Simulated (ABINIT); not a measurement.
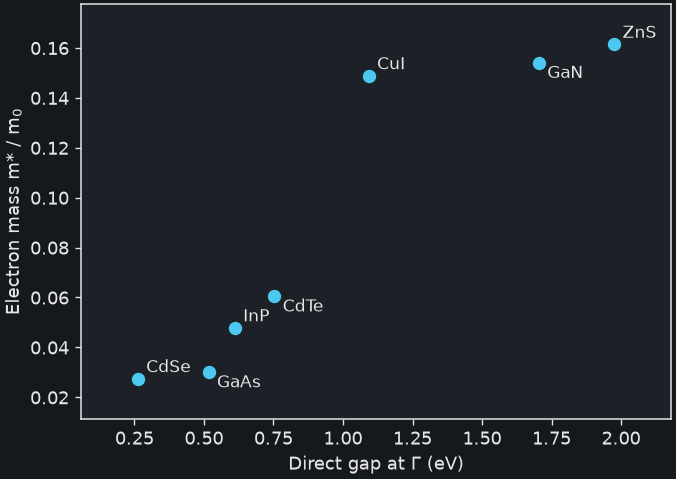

Electron mass at the conduction-band bottom at Γ (harmonic mean of the principal masses, from density-functional perturbation theory in ABINIT) against the direct gap on the same cell, functional and potentials, for zincblende compounds. No spin polarisation, no spin-orbit coupling; potentials: JTH PAW LDA v2.0, PseudoDojo NC SR PBE v0.4.1 standard, PseudoDojo NC SR PBEsol v0.4 stringent and PseudoDojo NC SR PBEsol v0.4.1 standard.

### How does the electron mass follow the gap?

The two-band k·p rule m0/m* = 1 + Ep/Eg turns each pair into an energy Ep: CdSe 9.3, GaAs 16.7, InP 12.2, CdTe 11.7, CuI 6.3, GaN 9.4 and ZnS 10.3 eV, with a median of 10.3 eV. Ep varies from compound to compound, so the gap fixes the mass only roughly.

```
compound  functional  a (Å)  gap at Γ (eV)   m*/m0
    CdSe         LDA  6.141          0.262  0.0274
    GaAs         PBE  5.653          0.517  0.0300
     InP      PBEsol  5.861          0.611   0.048
    CdTe      PBEsol  6.410          0.753   0.060
     CuI         PBE  6.063          1.093   0.149
     GaN      PBEsol  4.507          1.705   0.154
     ZnS      PBEsol  5.404          1.975   0.161
```

This Ep is only what the two-band rule gives at this level of theory; tabulated Kane energies are larger. An understated gap makes such a mass too light. Spin-orbit coupling is left out, which matters for I, Te, In, Se and As. The usual form of CdSe is wurtzite, though both occur. GaAs: the cell was built from a pattern and not relaxed, so its bond lengths can be off. The usual form of GaN is wurtzite.

Timing: 14 timed runs behind this (inputs of 2 atoms) took 10 s to 2.6 min of wall time each (median 53 s), on one thread of various AMD EPYC, Arm Neoverse and Intel Xeon processors. Of these: LDA single point, 12 s; PBEsol single point (4 runs), 18 to 91 s each; PBE single point (2 runs), 38 s to 2 min each. Launch command: `abinit run.abi > log 2>&1`. The times give a sense of scale, and aren't a controlled comparison. The hosts were shared with other jobs.
